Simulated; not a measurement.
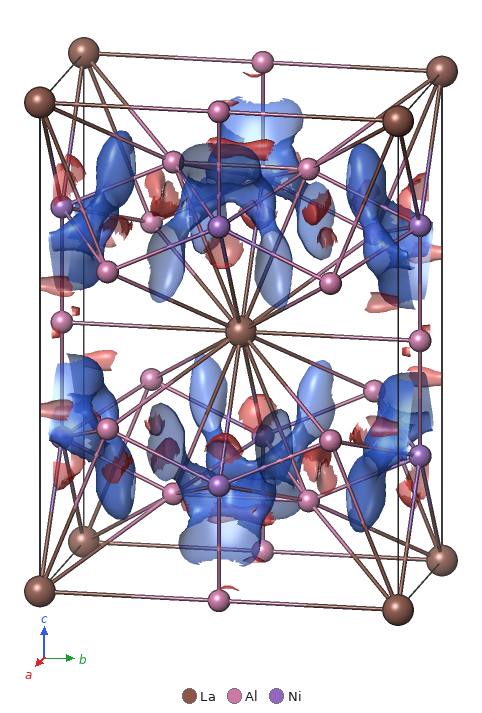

Figure. LaAl5Ni2. Density of the crystal less the densities of its Al sublattice and of the rest (La and Ni), each computed alone with the atoms in place (the rest with spin, the Al sublattice without): blue surfaces at +0.04 and red ones at −0.04 e/Å³, in the conventional cell seen slightly off an axis (the regions close to the nuclei are left out). Cores are masked to 1.0 Å (La), 0.8 Å (Al) and 0.8 Å (Ni).

Space group Immm; the calculation finds a residual pressure of about 2 GPa at this fixed cell; computed without spin polarisation. The cell comes from a database of computed structures, not from a measurement.

All numbers below come from DFT PBE, scalar-relativistic, plane waves, PAW.

In a PAW calculation such maps are meaningful between the atoms, not at the nuclei.

Input

```
crystal:
  lattice:
    - [-4.00454438, 0.0, 0.0]
    - [-2.00227219, -3.50709579, 4.82543106]
    - [-2.00227219, 3.50709579, 4.82543106]
  atoms:
    - { symbol: La, position: [0.0, 0.0, 0.0] }
    - { symbol: Al, position: [0.0, 0.5, 0.5] }
    - { symbol: Al, position: [0.3392823, 0.47209859, 0.84933681] }
    - { symbol: Al, position: [0.6607177, 0.15066319, 0.52790141] }
    - { symbol: Al, position: [0.3392823, 0.84933681, 0.47209859] }
    - { symbol: Al, position: [0.6607177, 0.52790141, 0.15066319] }
    - { symbol: Ni, position: [0.76428368, 0.73571632, 0.73571632] }
    - { symbol: Ni, position: [0.23571632, 0.26428368, 0.26428368] }
basis:
  ecutwfc: 420
  fft_grid_basis: typed
kpoints:
  mp_grid: { grid: [10, 10, 10] }
hamiltonian:
  xc: pbe
  pseudopotentials: { kind: paw }
scf:
  occupations: { method: gaussian, width: 0.05 }
output:
  forces: true
  stress: true
  eigenvalues: true
  bader: true
  write_density: true
  volumetric_format: npy
  elf: true
```

Run with:

```sh
dft run input.yaml --threads 2 --pin off --max-ram 4096MiB --backend cpu --events-out ev --progress --plain --runs-dir out
```

The picture shows the conventional cell (a = 4.00 Å, b = 7.01 Å, c = 9.65 Å, α = 90.00°, β = 90.00°, γ = 90.00°).

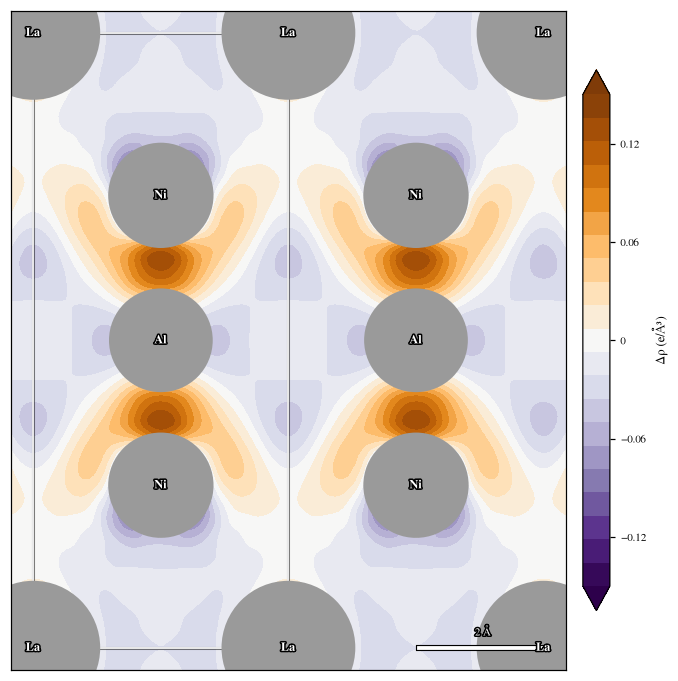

Also shown: a map on the (010) plane of the conventional cell, with grey discs over the atomic cores.

Question: What does the difference density show?

Answer: Over the whole cell, outside the masked cores, the largest gain, 0.13 e/Å³, lies 1.0 Å from a nickel nucleus and 1.3 Å from an aluminium one, and the largest loss lies at the edge of the masked core of Ni. About 0.3 e is rearranged for each Al atom. By Bader's partition Al carries +1.02 e, so it gives electrons to the rest. Among metals such charges hang on how the charge between the atoms is shared out.

Question: How much energy binds the Al sublattice to the rest, with both frozen?

Answer: E(crystal) − E(Al sublattice) − E(rest) is −2.5 eV for each Al atom (negative: bound). The references are the frozen sublattices, not the elements, so this isn't a formation energy. A moment in a sublattice run without spin would make it less negative.

Run times: 2.4 min (whole crystal), 2.6 min (the rest) and 46 s (sublattice Al), on 2 threads of Arm Neoverse N1, with other jobs on the host.
